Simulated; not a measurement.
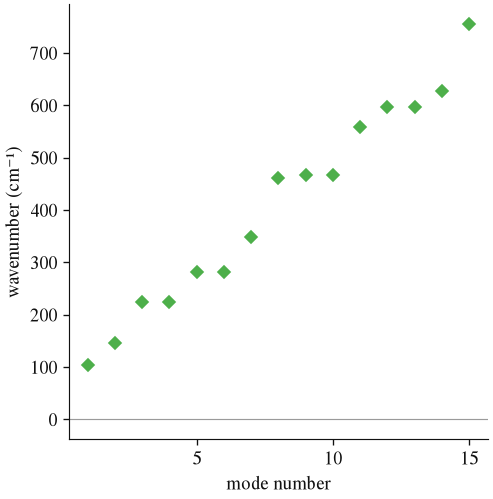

The figure shows the zone-centre optical phonon frequencies (the three acoustic modes are left out).

Calculation: harmonic phonon frequencies at the zone centre with atoms at rest in the given cell, without the long-range term of polar modes, the three translations left out, imaginary frequencies are negative; plane waves with PAW datasets, Γ-centred k mesh. Level: LDA, no spin polarisation.

For which of these solids was it computed?
A. SnO₂, P4_2/mnm (No. 136), 11.9 Å³/atom
B. Al₃Cu₂, P-3m1 (No. 164), 14.1 Å³/atom
C. SiO₂, I-42d (No. 122), 14.7 Å³/atom

A, SnO₂: modes from 103.6 to 754.8 cm⁻¹. The others give: Al₃Cu₂, modes from 126.5 to 361.9 cm⁻¹; SiO₂, modes from 136.3 to 1120.0 cm⁻¹.

For Al₃Cu₂, limits of the calculation: metal sensitive to the k mesh.

For SnO₂, limits of the calculation: response not fully shown to be converged on the k mesh.

Time and hardware: 3 timed runs behind this (LDA phonon) took 3.8 to 7.9 min of wall time each, on 2 threads of various AMD EPYC, Arm Neoverse and Intel Xeon processors. The hosts were shared with other jobs. The program was a development build.
